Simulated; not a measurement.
## Run report: Si4N, geometry relaxation (part 3 of 3)

The same run, continued: Si4N (slab, 10 atoms in the cell); DFT PBEsol, scalar-relativistic, plane waves, PAW, no spin polarisation; cutoff 420 eV, 8×6×1 k-mesh, Gaussian smearing of 0.05 eV. The structure derives from an entry of the Crystallography Open Database. The input holds or restrains some coordinates. It belongs to a series of runs on one base structure; here: N2 put at a top Si site.

Geometry of the input (Å; fractional positions):
```
3.8417  0.0000  0.0000
0.0000  5.4330  0.0000
0.0000  0.0000  25.8626
Si 0.5000  0.0000  0.3287
Si 0.0000  0.2500  0.3287
Si 0.0000  0.5000  0.4029
Si 0.5000  0.7500  0.4029
Si 0.5000  0.0046  0.4773
Si 0.0000  0.2454  0.4773
Si 0.0000  0.5107  0.5465
Si 0.5000  0.7393  0.5465
N  0.0000  0.5107  0.6246
N  0.0000  0.5107  0.6671
```

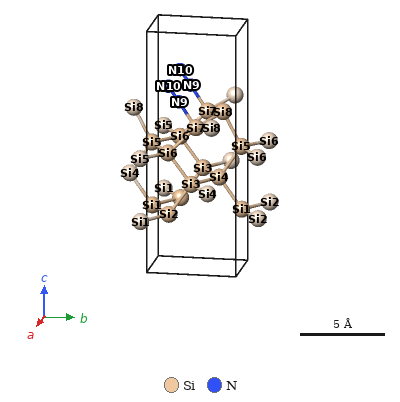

The geometry at step 10 of the log (ball-and-stick view of the cell of the calculation, with the vacuum cut short, seen slightly off an axis; neighbours outside the cell are drawn fainter; atoms are numbered from 1 in the order of the input).

Trajectory as extended XYZ, continued:
```
10
Lattice="3.8417 0.0000 0.0000 0.0000 5.4330 0.0000 0.0000 0.0000 25.8626" Properties=species:S:1:pos:R:3:forces:R:3 step=2 energy=-5723.91037
Si    1.9209    0.0000    8.5000    0.0000   0.3750   0.4622
Si    0.0000    1.3583    8.5000    0.0000  -0.3589  -0.0107
Si    0.0000    2.7165   10.4209    0.0000   0.0337   0.0270
Si    1.9209    4.0748   10.4209    0.0000  -0.0431  -0.4249
Si    1.9209    0.0250   12.3407    0.0000  -0.2000  -0.1049
Si    0.0000    1.3370   12.3518    0.0000  -0.1240  -0.0915
Si    0.0000    2.8887   14.1019    0.0000   0.1254  -0.1323
Si    1.9209    4.1766   14.2395    0.0000   0.4650   0.5254
N     0.0000    2.7206   16.1235    0.0000  -0.2582   0.7184
N     0.0000    2.5986   17.2413    0.0000  -0.0157  -0.9712
10
Lattice="3.8417 0.0000 0.0000 0.0000 5.4330 0.0000 0.0000 0.0000 25.8626" Properties=species:S:1:pos:R:3:forces:R:3 step=3 energy=-5724.06641
Si    1.9209    0.0000    8.5000    0.0000   0.4401   0.4570
Si    0.0000    1.3583    8.5000    0.0000  -0.4215   0.0059
Si    0.0000    2.7165   10.4209    0.0000  -0.0091   0.0570
Si    1.9209    4.0748   10.4209    0.0000  -0.0636  -0.3843
Si    1.9209   -0.0152   12.3659    0.0000   0.0178  -0.0102
Si    0.0000    1.3178   12.3463    0.0000   0.0472  -0.0419
Si    0.0000    2.9811   14.0342    0.0000   0.1926   0.0255
Si    1.9209    4.2977   14.3920    0.0000   0.2325   0.1370
N     0.0000    2.6867   16.0489    0.0000  -0.6201   0.9948
N     0.0000    2.4993   17.1584    0.0000   0.1841  -1.2397
10
Lattice="3.8417 0.0000 0.0000 0.0000 5.4330 0.0000 0.0000 0.0000 25.8626" Properties=species:S:1:pos:R:3:forces:R:3 step=4 energy=-5724.16398
Si    1.9209    0.0000    8.5000    0.0000   0.4757   0.4373
Si    0.0000    1.3583    8.5000    0.0000  -0.4557   0.0137
Si    0.0000    2.7165   10.4209    0.0000  -0.0087   0.0435
Si    1.9209    4.0748   10.4209    0.0000  -0.0170  -0.3193
Si    1.9209   -0.0108   12.3708    0.0000  -0.0492   0.0248
Si    0.0000    1.3224   12.3491    0.0000   0.0034  -0.1450
Si    0.0000    3.0113   13.9833    0.0000   0.1439   0.2017
Si    1.9209    4.3115   14.4228    0.0000   0.2953   0.0325
N     0.0000    2.5438   15.9437    0.0000  -0.5347   0.6415
N     0.0000    2.3340   17.0459    0.0000   0.1468  -0.9304
10
Lattice="3.8417 0.0000 0.0000 0.0000 5.4330 0.0000 0.0000 0.0000 25.8626" Properties=species:S:1:pos:R:3:forces:R:3 step=5 energy=-5724.26222
Si    1.9209    0.0000    8.5000    0.0000   0.5169   0.3960
Si    0.0000    1.3583    8.5000    0.0000  -0.4908   0.0500
Si    0.0000    2.7165   10.4209    0.0000   0.0435  -0.0444
Si    1.9209    4.0748   10.4209    0.0000   0.0252  -0.2742
Si    1.9209    0.0046   12.3648    0.0000  -0.0039   0.0008
Si    0.0000    1.3486   12.3502    0.0000   0.0574  -0.0642
Si    0.0000    3.0699   13.9789    0.0000   0.1046   0.2332
Si    1.9209    4.4062   14.4656    0.0000  -0.0821   0.0498
N     0.0000    2.3874   15.8533    0.0000  -0.1127  -0.2449
N     0.0000    2.1700   16.9463    0.0000  -0.0580  -0.1040
10
Lattice="3.8417 0.0000 0.0000 0.0000 5.4330 0.0000 0.0000 0.0000 25.8626" Properties=species:S:1:pos:R:3:forces:R:3 step=6 energy=-5724.30989
Si    1.9209    0.0000    8.5000    0.0000   0.5435   0.3771
Si    0.0000    1.3583    8.5000    0.0000  -0.5205   0.0686
Si    0.0000    2.7165   10.4209    0.0000   0.0432  -0.1219
Si    1.9209    4.0748   10.4209    0.0000   0.0632  -0.2083
Si    1.9209    0.0001   12.3783    0.0000   0.0294  -0.0107
Si    0.0000    1.3571   12.3449    0.0000  -0.0099  -0.0395
Si    0.0000    3.0881   13.9644    0.0000  -0.1645   0.1057
Si    1.9209    4.3929   14.4923    0.0000   0.0707   0.0109
N     0.0000    2.2548   15.7344    0.0000   0.1439  -0.3534
N     0.0000    2.0196   16.8223    0.0000  -0.1991   0.1710
10
Lattice="3.8417 0.0000 0.0000 0.0000 5.4330 0.0000 0.0000 0.0000 25.8626" Properties=species:S:1:pos:R:3:forces:R:3 step=7 energy=-5724.34120
Si    1.9209    0.0000    8.5000    0.0000   0.5356   0.3808
Si    0.0000    1.3583    8.5000    0.0000  -0.5156   0.0653
Si    0.0000    2.7165   10.4209    0.0000   0.0403  -0.1496
Si    1.9209    4.0748   10.4209    0.0000   0.0395  -0.2227
Si    1.9209   -0.0072   12.3784    0.0000   0.0183   0.0129
Si    0.0000    1.3487   12.3346    0.0000  -0.0206  -0.0028
Si    0.0000    3.0617   13.9751    0.0000  -0.1089   0.0535
Si    1.9209    4.3787   14.4930    0.0000   0.0162   0.0230
N     0.0000    2.1776   15.6824    0.0000   0.0922  -0.0436
N     0.0000    1.8351   16.7451    0.0000  -0.0969  -0.1165
10
Lattice="3.8417 0.0000 0.0000 0.0000 5.4330 0.0000 0.0000 0.0000 25.8626" Properties=species:S:1:pos:R:3:forces:R:3 step=8 energy=-5724.36288
Si    1.9209    0.0000    8.5000    0.0000   0.5318   0.3847
Si    0.0000    1.3583    8.5000    0.0000  -0.5188   0.0632
Si    0.0000    2.7165   10.4209    0.0000   0.0259  -0.1829
Si    1.9209    4.0748   10.4209    0.0000   0.0192  -0.2215
Si    1.9209   -0.0197   12.3855    0.0000   0.0023  -0.0048
Si    0.0000    1.3321   12.3196    0.0000  -0.0161   0.0068
Si    0.0000    3.0328   13.9666    0.0000  -0.0352   0.0060
Si    1.9209    4.3507   14.4950    0.0000  -0.0109   0.0185
N     0.0000    2.0984   15.6137    0.0000   0.0558   0.0914
N     0.0000    1.6629   16.6434    0.0000  -0.0542  -0.1612
10
Lattice="3.8417 0.0000 0.0000 0.0000 5.4330 0.0000 0.0000 0.0000 25.8626" Properties=species:S:1:pos:R:3:forces:R:3 step=9 energy=-5724.37609
Si    1.9209    0.0000    8.5000    0.0000   0.5312   0.3829
Si    0.0000    1.3583    8.5000    0.0000  -0.5288   0.0674
Si    0.0000    2.7165   10.4209    0.0000  -0.0021  -0.2147
Si    1.9209    4.0748   10.4209    0.0000  -0.0067  -0.2197
Si    1.9209   -0.0380   12.3960    0.0000   0.0161  -0.0165
Si    0.0000    1.3083   12.3014    0.0000   0.0268   0.0026
Si    0.0000    3.0136   13.9383    0.0000  -0.0274   0.0360
Si    1.9209    4.3165   14.5006    0.0000   0.0086  -0.0257
N     0.0000    2.0318   15.5415    0.0000  -0.0532   0.2379
N     0.0000    1.5003   16.5270    0.0000   0.0352  -0.2502
10
Lattice="3.8417 0.0000 0.0000 0.0000 5.4330 0.0000 0.0000 0.0000 25.8626" Properties=species:S:1:pos:R:3:forces:R:3 step=10 energy=-5724.38153
Si    1.9209    0.0000    8.5000    0.0000   0.5277   0.3957
Si    0.0000    1.3583    8.5000    0.0000  -0.5236   0.0660
Si    0.0000    2.7165   10.4209    0.0000   0.0147  -0.2284
Si    1.9209    4.0748   10.4209    0.0000   0.0016  -0.2224
Si    1.9209   -0.0298   12.3933    0.0000  -0.0352   0.0017
Si    0.0000    1.3149   12.3024    0.0000  -0.0044  -0.0120
Si    0.0000    3.0043   13.9530    0.0000  -0.0058   0.0283
Si    1.9209    4.3122   14.4944    0.0000  -0.0288   0.0196
N     0.0000    1.9622   15.5083    0.0000  -0.4075   0.7612
N     0.0000    1.3288   16.4400    0.0000   0.4624  -0.8115
10
Lattice="3.8417 0.0000 0.0000 0.0000 5.4330 0.0000 0.0000 0.0000 25.8626" Properties=species:S:1:pos:R:3:forces:R:3 step=11 energy=-5724.38651
Si    1.9209    0.0000    8.5000    0.0000   0.5319   0.3837
Si    0.0000    1.3583    8.5000    0.0000  -0.5321   0.0777
Si    0.0000    2.7165   10.4209    0.0000  -0.0029  -0.2287
Si    1.9209    4.0748   10.4209    0.0000  -0.0057  -0.2278
Si    1.9209   -0.0360   12.3950    0.0000   0.0204   0.0081
Si    0.0000    1.3107   12.3010    0.0000   0.0197  -0.0420
Si    0.0000    3.0092   13.9454    0.0000   0.0229  -0.0499
Si    1.9209    4.3111   14.4975    0.0000  -0.0244   0.0043
N     0.0000    1.9506   15.4699    0.0000  -0.2556   0.4828
N     0.0000    1.2800   16.3715    0.0000   0.2240  -0.4087
10
Lattice="3.8417 0.0000 0.0000 0.0000 5.4330 0.0000 0.0000 0.0000 25.8626" Properties=species:S:1:pos:R:3:forces:R:3 step=12 energy=-5724.39217
Si    1.9209    0.0000    8.5000    0.0000   0.5306   0.3905
Si    0.0000    1.3583    8.5000    0.0000  -0.5361   0.0766
Si    0.0000    2.7165   10.4209    0.0000   0.0144  -0.2543
Si    1.9209    4.0748   10.4209    0.0000   0.0071  -0.2103
Si    1.9209   -0.0357   12.4004    0.0000   0.0006   0.0028
Si    0.0000    1.3097   12.2946    0.0000   0.0083   0.0010
Si    0.0000    3.0061   13.9429    0.0000  -0.0522   0.0239
Si    1.9209    4.2964   14.4974    0.0000   0.0082  -0.0006
N     0.0000    1.9059   15.4603    0.0000   0.0851  -0.0679
N     0.0000    1.1599   16.2945    0.0000  -0.0656   0.0387
10
Lattice="3.8417 0.0000 0.0000 0.0000 5.4330 0.0000 0.0000 0.0000 25.8626" Properties=species:S:1:pos:R:3:forces:R:3 step=13 energy=-5724.39338
Si    1.9209    0.0000    8.5000    0.0000   0.5302   0.3929
Si    0.0000    1.3583    8.5000    0.0000  -0.5384   0.0764
Si    0.0000    2.7165   10.4209    0.0000   0.0123  -0.2602
Si    1.9209    4.0748   10.4209    0.0000   0.0022  -0.2100
Si    1.9209   -0.0391   12.4025    0.0000  -0.0042  -0.0003
Si    0.0000    1.3054   12.2906    0.0000  -0.0003   0.0002
Si    0.0000    2.9931   13.9450    0.0000   0.0047   0.0068
Si    1.9209    4.2856   14.4960    0.0000   0.0040  -0.0001
N     0.0000    1.8828   15.4462    0.0000  -0.0027   0.0021
N     0.0000    1.1057   16.2537    0.0000  -0.0078  -0.0080
10
Lattice="3.8417 0.0000 0.0000 0.0000 5.4330 0.0000 0.0000 0.0000 25.8626" Properties=species:S:1:pos:R:3:forces:R:3 step=14 energy=-5724.39264 accepted=F
Si    1.9209    0.0000    8.5000    0.0000   0.5387   0.3849
Si    0.0000    1.3583    8.5000    0.0000  -0.5521   0.0848
Si    0.0000    2.7165   10.4209    0.0000   0.0069  -0.2713
Si    1.9209    4.0748   10.4209    0.0000   0.0071  -0.1996
Si    1.9209   -0.0408   12.4055    0.0000  -0.0023  -0.0040
Si    0.0000    1.3034   12.2877    0.0000   0.0101  -0.0215
Si    0.0000    2.9845   13.9487    0.0000  -0.0241   0.0400
Si    1.9209    4.2772   14.4958    0.0000  -0.0375   0.0080
N     0.0000    1.8171   15.4069    0.0000  -0.2498   0.2548
N     0.0000    0.9728   16.1518    0.0000   0.3031  -0.2762
10
Lattice="3.8417 0.0000 0.0000 0.0000 5.4330 0.0000 0.0000 0.0000 25.8626" Properties=species:S:1:pos:R:3:forces:R:3 step=15 energy=-5724.39385
Si    1.9209    0.0000    8.5000    0.0000   0.5323   0.3909
Si    0.0000    1.3583    8.5000    0.0000  -0.5438   0.0794
Si    0.0000    2.7165   10.4209    0.0000   0.0097  -0.2645
Si    1.9209    4.0748   10.4209    0.0000   0.0052  -0.2031
Si    1.9209   -0.0412   12.4052    0.0000   0.0016   0.0017
Si    0.0000    1.3043   12.2889    0.0000  -0.0042   0.0018
Si    0.0000    2.9876   13.9493    0.0000  -0.0013   0.0005
Si    1.9209    4.2785   14.4975    0.0000   0.0085  -0.0027
N     0.0000    1.8542   15.4308    0.0000  -0.0999   0.0837
N     0.0000    1.0405   16.2044    0.0000   0.0919  -0.0877
10
Lattice="3.8417 0.0000 0.0000 0.0000 5.4330 0.0000 0.0000 0.0000 25.8626" Properties=species:S:1:pos:R:3:forces:R:3 step=16 energy=-5724.39391
Si    1.9209    0.0000    8.5000    0.0000   0.5343   0.3893
Si    0.0000    1.3583    8.5000    0.0000  -0.5463   0.0808
Si    0.0000    2.7165   10.4209    0.0000   0.0087  -0.2665
Si    1.9209    4.0748   10.4209    0.0000   0.0046  -0.2025
Si    1.9209   -0.0409   12.4051    0.0000  -0.0043  -0.0016
Si    0.0000    1.3038   12.2885    0.0000   0.0034  -0.0033
Si    0.0000    2.9855   13.9500    0.0000   0.0001  -0.0008
Si    1.9209    4.2782   14.4968    0.0000  -0.0143   0.0047
N     0.0000    1.8409   15.4237    0.0000   0.0329  -0.0120
N     0.0000    1.0229   16.1911    0.0000  -0.0193   0.0117
10
Lattice="3.8417 0.0000 0.0000 0.0000 5.4330 0.0000 0.0000 0.0000 25.8626" Properties=species:S:1:pos:R:3:forces:R:3 step=17 energy=-5724.39395
Si    1.9209    0.0000    8.5000    0.0000   0.5337   0.3892
Si    0.0000    1.3583    8.5000    0.0000  -0.5461   0.0803
Si    0.0000    2.7165   10.4209    0.0000   0.0077  -0.2671
Si    1.9209    4.0748   10.4209    0.0000   0.0036  -0.2025
Si    1.9209   -0.0422   12.4057    0.0000   0.0019  -0.0007
Si    0.0000    1.3028   12.2876    0.0000   0.0014  -0.0006
Si    0.0000    2.9860   13.9477    0.0000  -0.0023   0.0009
Si    1.9209    4.2764   14.4974    0.0000   0.0018  -0.0021
N     0.0000    1.8457   15.4244    0.0000   0.0043  -0.0040
N     0.0000    1.0278   16.1920    0.0000  -0.0061   0.0065
```

Key numbers:

- outcome: converged under the restraints of the input
- electrons treated: 42
- free energy: −5724.3939 eV
- work function, top face: 4.32 eV
- work function, bottom face: 4.96 eV
- Fermi energy: −0.969 eV
- gap on the k-point mesh: none (metallic)
- final volume: 539.81 Å³
- work function (upper face): 4.32 eV
- largest force (length of the vector) at the end, held atoms and coordinates included: 0.661 eV/Å
- hardware: 2 threads of Intel Xeon (Sapphire Rapids), 192 GiB of memory available, shared host
- wall time: 5.9 min (CPU time 12 min)
- peak memory: 0.81 GiB

Remarks:

Warnings of the run: the exchange-correlation potential is rough where the density is thin.
